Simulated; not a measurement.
Cell and atoms:

```xyz
4
Lattice="4.1527 0.0000 0.0000 0.0000 4.1527 0.0000 0.0000 0.0000 5.8736" Properties=species:S:1:pos:R:3 pbc="T T T"
In    2.0764    2.0764    2.9368
Al    0.0000    0.0000    0.0000
As    0.0000    2.0764    4.5276
As    2.0764    0.0000    1.3460
```

**Describe what this structure looks like.**

The formula is AlInAs2. Its lattice is primitive tetragonal, its space group P-4m2 (No. 115). In the cell are 1 Al, 1 In, 2 As, which makes 1 formula unit. Each In atom has four As in a tetrahedral arrangement at 2.62 Å around it. Al bonds to four As in a tetrahedral arrangement at 2.47 Å. Each As atom has two In and two Al in a tetrahedral arrangement (2.62 Å to In, 2.47 Å to Al) around it. The bonds build a three-dimensional framework.

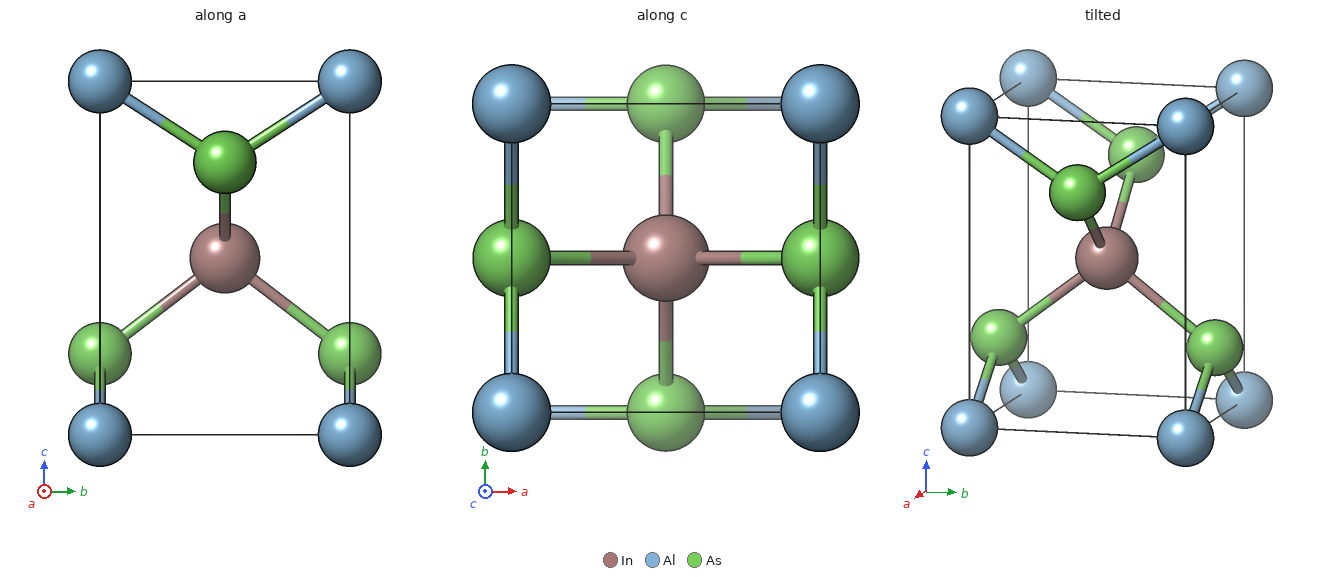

Structure drawing (ball-and-stick), viewed along the a axis, along the c axis and slightly off an axis. The conventional unit cell is outlined; an atom on or near a face, edge or corner is repeated at each equivalent position. Colours: aluminium light blue, indium brown, arsenic green.

The initial geometry was a structure listed in the Materials Project, with elements exchanged, so it need not be a known form of the compound. Earlier steps of the study may have refined or changed the cell and positions. It went into a calculation with the program.

Timing: the run behind this (4 atoms in its input, 3 SCF iterations) took 28 s on one thread of Intel Xeon Platinum 8375C (Ice Lake), with a peak memory of 0.47 GiB. Launch command: `dft run input.yaml --threads 1 --pin off --max-ram 2560MiB --backend cpu --events-out ev --progress --plain --runs-dir out`. The host was shared with other jobs. The program was a development build.
